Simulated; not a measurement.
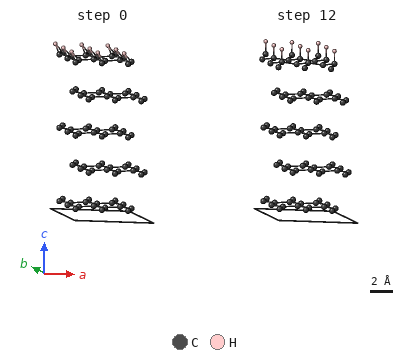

The structure of a slab of composition HC$_{10}$ (cut from the Fmmm phase) before (left) and after (right) a constrained relaxation, at one scale.

The picture is a ball-and-stick view of the 3 × 3 repeat of the cell, outlined in the plane, without the vacuum, seen slightly off an axis.

Case: H put at a bridge C-C site. The slab is the (0 0 1) face of C with H on it. 4 atoms are held fixed.

Level of theory: DFT PBE+D3(BJ), scalar-relativistic, plane waves, PAW. Set-up: plane-wave cutoff 420 eV; k-point mesh 12 × 12 × 1; occupations gaussian; smearing width 0.1 eV; no spin polarisation; dipole correction; atoms relaxed in a fixed cell; force threshold 0.03 eV/Å; at most 70 steps.

> What changed between the two?

The energy falls by 1.758 eV per cell of the calculation in 10 accepted moves (12 points after the start). The largest force component goes from 5.3 to 0.0075 eV/Å. 2 steps only repeated the SCF at the same geometry. The forces were under the threshold at step 7 (counted from 0), but the run went on from there. The atom that moves furthest is the H atom (0.74 Å at 78° to the normal (+c side)). Largest moves by element: H 0.74 Å, C 0.58 Å. The cell doesn't change. Among the contacts that change: C–H 1.469 → 2.026 Å, C–H 1.071 → 1.174 Å, C–C 1.423 → 1.448 Å. Among the angles between lasting bonds that change: C–C–H 131.7° → 100.5°, C–C–H 70.6° → 100.7°, C–C–C 120.0° → 116.7°. The run may lie on a higher electronic state than the lowest, so the end point isn't shown to be the ground-state structure.

Limits of the set-up: the periodic images lie only 2.5 Å apart, so the values are limited by the cell's size.

Run time: the PBE+D3(BJ) relaxation behind this (11 atoms in its input) took 5 min of wall time on one thread of Intel Xeon 6975P-C (Granite Rapids), with a peak memory of 0.66 GiB. Launch command: `dft run input.yaml --threads 1 --pin off --max-ram 2560MiB --backend cpu --events-out ev --progress --plain --runs-dir out`. The host was shared, and the program was a development build.
